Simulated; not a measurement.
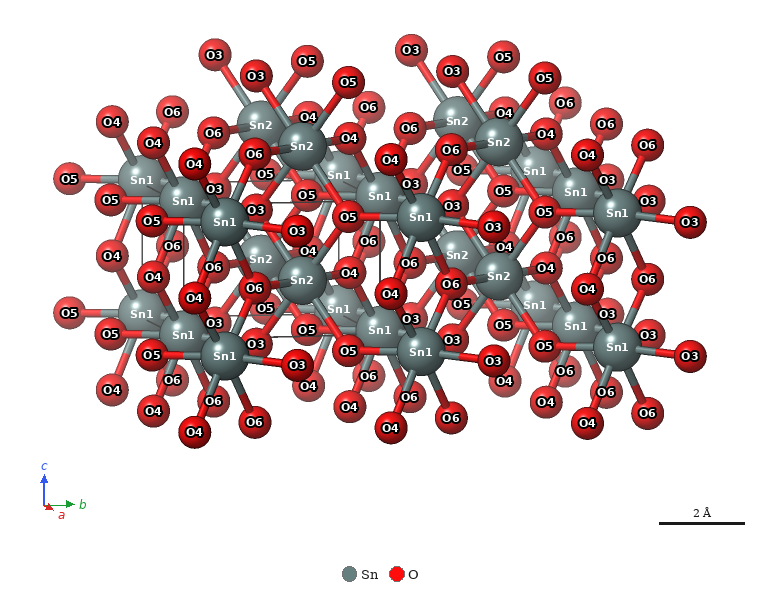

Figure 1. The input geometry of the first run (ball-and-stick view of the cell of the calculation, repeated 2 × 2 × 2, seen slightly off an axis; bonded neighbours outside the cell are drawn too; atoms are numbered from 1 in the order of the input). An atom can appear more than once, as a periodic image.

# SnO₂: one change and its effect

System: SnO₂ (Cmm2, 6 atoms in the cell).
Method of the first run: DFT r2SCAN, scalar-relativistic, plane waves, PAW, no spin polarisation.

The structure derives from an entry of the Crystallography Open Database. Text and figures count atoms from 1; the logs count them from 0 in places.

### Input, the first run
```yaml
crystal:
  lattice:
    - [4.7602164794, 0.0, 0.0]
    - [0.0, 4.7602164794, 0.0]
    - [0.0, 0.0, 3.2005650981]
  atoms:
    - { symbol: Sn, position: [0.0, 0.0, 0.0312444824] }
    - { symbol: Sn, position: [0.5, 0.5, 0.5] }
    - { symbol: O, position: [0.3058934983, 0.3058934983, 0.0] }
    - { symbol: O, position: [0.1941065017, 0.8058934983, 0.5] }
    - { symbol: O, position: [0.6941065017, 0.6941065017, 0.0] }
    - { symbol: O, position: [0.8058934983, 0.1941065017, 0.5] }
basis:
  ecutwfc: 500
kpoints:
  mp_grid: { grid: [6, 6, 8] }
hamiltonian:
  xc: r2scan
scf:
  occupations: { method: gaussian, width: 0.05 }
output:
  forces: true
  stress: true
  eigenvalues: true
```

Launched with:
```bash
dft run input.yaml --threads 1 --pin off --max-ram 2560MiB --backend cpu --events-out ev --progress --plain --runs-dir out
```

Hardware: 1 thread of Intel Xeon (Granite Rapids), 192 GiB of memory available, shared host.

### Output, shortened to warnings, some set-up lines, iterations and results (the first run)
```
Basis set: ecut = 500 eV, 1867 PW (Γ), exchange–correlation on 144×144×96 points (64 copies of the dense FFT grid, shifted against one another)
Symmetry: 4 space group operations
k-points: 65 of 288 (time reversal used)
Initial density: superposition of atomic densities (neutral atoms: chi_scale 0, normalization atom), corrected by the library's trained network
[...]
SCF iter   1: F=—  HF=-14352.224338 eV  |F-HF|=—  |Δ(HF+E_count)|=         —  Δρ=1.03e-2  dr2=5.62e-2  dr2_τ=2.72e-1  ethr=1.77e-3  ⟨swp⟩=6.1  Hψ=9127  notcnv=0  defer=11
SCF iter   2: F=—  HF=-14352.328781 eV  |F-HF|=—  |Δ(HF+E_count)|=   1.04e-1  Δρ=6.12e-3  dr2=1.49e-2  dr2_τ=1.00e-3  ethr=1.08e-4  ⟨swp⟩=2.0  Hψ=3914  notcnv=0  defer=117
SCF iter   3: F=—  HF=-14352.327848 eV  |F-HF|=—  |Δ(HF+E_count)|=   9.33e-4  Δρ=8.33e-4  dr2=4.70e-4  dr2_τ=1.00e-4  ethr=2.87e-5  ⟨swp⟩=1.0  Hψ=1963  notcnv=0  defer=52
SCF iter   4: F=—  HF=-14352.327934 eV  |F-HF|=—  |Δ(HF+E_count)|=   8.59e-5  Δρ=2.83e-4  dr2=4.19e-5  dr2_τ=4.32e-6  ethr=9.04e-7  ⟨swp⟩=2.0  Hψ=2963  notcnv=0  defer=52
SCF iter   5: F=—  HF=-14352.327943 eV  |F-HF|=—  |Δ(HF+E_count)|=   8.51e-6  Δρ=1.22e-4  dr2=1.23e-5  dr2_τ=7.29e-7  ethr=8.05e-8  ⟨swp⟩=2.0  Hψ=3009  notcnv=0  defer=52
SCF iter   6: F=—  HF=-14352.327940 eV  |F-HF|=—  |Δ(HF+E_count)|=   2.76e-6  Δρ=5.72e-5  dr2=2.51e-6  dr2_τ=7.61e-8  ethr=2.37e-8  ⟨swp⟩=2.2  Hψ=3517  notcnv=0  defer=52
SCF iter   7: F=-14352.327939 eV  HF=-14352.327939 eV  |F-HF|=1.42e-8  |Δ(HF+E_count)|=   6.28e-7  Δρ=7.16e-6  dr2=3.38e-8  dr2_τ=1.95e-9  ethr=1.92e-10  ⟨swp⟩=8.2  Hψ=10012  …
SCF 1 converged in 7 iterations: F = -14352.327939 eV  dr2 = 3.38e-8
SCF converged after 7 iterations
Free energy (F): -14352.327939 eV
Harris-Foulkes:  -14352.327939 eV  (|F-HF|=1.42e-8)
Internal energy: -14352.327939 eV  (E = F + TS)
E sigma→0 (E₀):  -14352.327939 eV
Fermi energy:    9.754121 eV
--- Per-component energies (eV) ---
  E_band       = -165.178660
  E_kinetic    = 1086.075364
  E_local      = -2890.015705  (includes V_loc(G=0)·N_el)
  E_nonlocal   = 131.622541
  E_hartree    = 1504.069072
  E_xc         = -1035.888417
  E_vxc        = -622.786139  (∫ρ·V_xc dr)
  E_paw        = -8986.339129  (= ΣΔE_a)
  E_vpaw       = -917.526622  (= ΣTr[D̂ρ^β])
  E_aug_tail   = 0.003907  (compensation charges beyond the density's cutoff)
  E_vtau       = 39.306423  (kinetic-family band-sum trace: ∫τ·v_τ [+ j·A + Jᵃ·Aᵃ] dr)
  E_ewald      = -4163.198448
  E_core_change = 1.342876  (= ΣΔE_core)
  E_smearing   = -0.000000  (= −TS)
  E_closure    = 0.000000  (closes the sum)
  Σ components = -14352.327939   (vs F -14352.327939, Δ=0.00e0)
--- Forces (eV/Å), atoms counted from 1 ---
  atom   1  Sn    -0.00000000    -0.00000000    -2.02204062
  atom   2  Sn     0.00000000     0.00000000     0.01848024
  atom   3  O     -0.01515598    -0.01515598     0.04532300
  atom   4  O      0.16746987    -0.16746987     0.95646013
  atom   5  O      0.01515598     0.01515598     0.04532300
  atom   6  O     -0.16746987     0.16746987     0.95646013
  max |Σ_I F_I| component: 5.87e-6 eV/Å
--- Stress (GPa, compression-positive) ---
        0.605925      -0.778305       0.000000
       -0.778305       0.605925       0.000000
        0.000000       0.000000       1.240515
  P = ⅓ Tr σ = 0.8175 GPa (8.175 kbar)
```

The second run used a changed input.

### The two runs side by side

```tsv
quantity	the first run	the second run
outcome	converged	converged
free energy per atom (eV)	−2392.0547	−2392.0586
gap on the mesh (eV)	1.77	1.77
pressure (GPa)	0.82	0.62
largest force (eV/Å)	2.022	1.760
SCF iterations	7	7
irreducible k-points	65	65
plane waves at Γ	1867	1867
wall time (shared host)	13 s	12 s
```

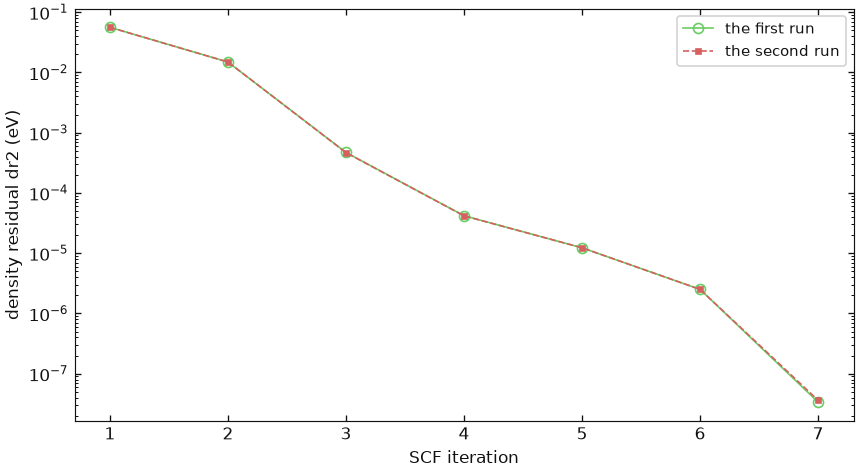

Figure 2. Convergence of the two runs: density residual dr2 against the SCF iteration. The first run takes 7 iterations in all, and the second run takes 7.

Which change of the input explains these differences?

The change (lines with − go, lines with + come):
```diff
-    - { symbol: Sn, position: [0.0, 0.0, 0.0312444824] }
+    - { symbol: Sn, position: [0.0, 0.0, -0.0273389221] }
```

With the same functional and potentials, the second run lies 3.9 meV per atom lower. The pressure goes from 0.82 to 0.62 GPa. The largest force goes from 2.022 to 1.760 eV/Å. The number of SCF iterations is the same.

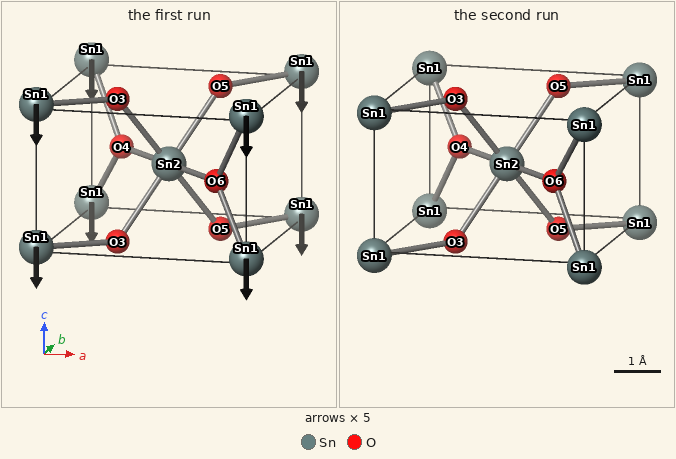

Figure 3. The two input geometries at one scale (ball-and-stick view of the cell of the calculation, seen slightly off an axis). The black arrows on the first give the shifts of the atoms relative to the cell, magnified 5 times. The largest move is that of Sn1, 0.19 Å. O stays in place. The lattice vectors keep their values. Among the contacts that change: Sn1–O4 2.144 → 1.999 Å.

### Output, shortened to warnings, some set-up lines, iterations and results (the second run)
```
Basis set: ecut = 500 eV, 1867 PW (Γ), exchange–correlation on 144×144×96 points (64 copies of the dense FFT grid, shifted against one another)
Symmetry: 4 space group operations
k-points: 65 of 288 (time reversal used)
Initial density: superposition of atomic densities (neutral atoms: chi_scale 0, normalization atom), corrected by the library's trained network
[...]
SCF iter   1: F=—  HF=-14352.248024 eV  |F-HF|=—  |Δ(HF+E_count)|=         —  Δρ=1.03e-2  dr2=5.61e-2  dr2_τ=2.71e-1  ethr=1.77e-3  ⟨swp⟩=6.1  Hψ=9140  notcnv=0  defer=11
SCF iter   2: F=—  HF=-14352.352426 eV  |F-HF|=—  |Δ(HF+E_count)|=   1.04e-1  Δρ=6.12e-3  dr2=1.49e-2  dr2_τ=1.00e-3  ethr=1.08e-4  ⟨swp⟩=2.0  Hψ=3914  notcnv=0  defer=117
SCF iter   3: F=—  HF=-14352.351488 eV  |F-HF|=—  |Δ(HF+E_count)|=   9.38e-4  Δρ=8.30e-4  dr2=4.67e-4  dr2_τ=1.00e-4  ethr=2.87e-5  ⟨swp⟩=1.0  Hψ=1963  notcnv=0  defer=52
SCF iter   4: F=—  HF=-14352.351575 eV  |F-HF|=—  |Δ(HF+E_count)|=   8.68e-5  Δρ=2.82e-4  dr2=4.17e-5  dr2_τ=4.31e-6  ethr=8.98e-7  ⟨swp⟩=2.1  Hψ=2964  notcnv=0  defer=52
SCF iter   5: F=—  HF=-14352.351579 eV  |F-HF|=—  |Δ(HF+E_count)|=   4.72e-6  Δρ=1.22e-4  dr2=1.23e-5  dr2_τ=7.29e-7  ethr=8.03e-8  ⟨swp⟩=2.0  Hψ=3009  notcnv=0  defer=52
SCF iter   6: F=—  HF=-14352.351577 eV  |F-HF|=—  |Δ(HF+E_count)|=   2.76e-6  Δρ=5.73e-5  dr2=2.51e-6  dr2_τ=7.62e-8  ethr=2.37e-8  ⟨swp⟩=2.2  Hψ=3517  notcnv=0  defer=52
SCF iter   7: F=-14352.351576 eV  HF=-14352.351576 eV  |F-HF|=1.62e-8  |Δ(HF+E_count)|=   6.29e-7  Δρ=7.43e-6  dr2=3.62e-8  dr2_τ=2.16e-9  ethr=1.92e-10  ⟨swp⟩=8.1  Hψ=9998  …
SCF 1 converged in 7 iterations: F = -14352.351576 eV  dr2 = 3.62e-8
SCF converged after 7 iterations
Free energy (F): -14352.351576 eV
Harris-Foulkes:  -14352.351576 eV  (|F-HF|=1.62e-8)
Internal energy: -14352.351576 eV  (E = F + TS)
E sigma→0 (E₀):  -14352.351576 eV
Fermi energy:    9.756382 eV
--- Per-component energies (eV) ---
  E_band       = -165.132901
  E_kinetic    = 1085.996820
  E_local      = -2888.999288  (includes V_loc(G=0)·N_el)
  E_nonlocal   = 131.603299
  E_hartree    = 1503.614876
  E_xc         = -1035.870099
  E_vxc        = -622.760875  (∫ρ·V_xc dr)
  E_paw        = -8986.328257  (= ΣΔE_a)
  E_vpaw       = -917.514138  (= ΣTr[D̂ρ^β])
  E_aug_tail   = 0.003907  (compensation charges beyond the density's cutoff)
  E_vtau       = 39.304248  (kinetic-family band-sum trace: ∫τ·v_τ [+ j·A + Jᵃ·Aᵃ] dr)
  E_ewald      = -4163.715711
  E_core_change = 1.342876  (= ΣΔE_core)
  E_smearing   = -0.000000  (= −TS)
  E_closure    = 0.000000  (closes the sum)
  Σ components = -14352.351576   (vs F -14352.351576, Δ=0.00e0)
--- Forces (eV/Å), atoms counted from 1 ---
  atom   1  Sn     0.00000000     0.00000000     1.76042277
  atom   2  Sn    -0.00000000    -0.00000000    -0.01614041
  atom   3  O     -0.01124368    -0.01124368    -0.03938653
  atom   4  O      0.12753674    -0.12753674    -0.83275671
  atom   5  O      0.01124368     0.01124368    -0.03938653
  atom   6  O     -0.12753674     0.12753674    -0.83275671
  max |Σ_I F_I| component: 4.10e-6 eV/Å
--- Stress (GPa, compression-positive) ---
        0.458370      -0.595003       0.000000
       -0.595003       0.458370       0.000000
        0.000000       0.000000       0.951900
  P = ⅓ Tr σ = 0.6229 GPa (6.229 kbar)
```
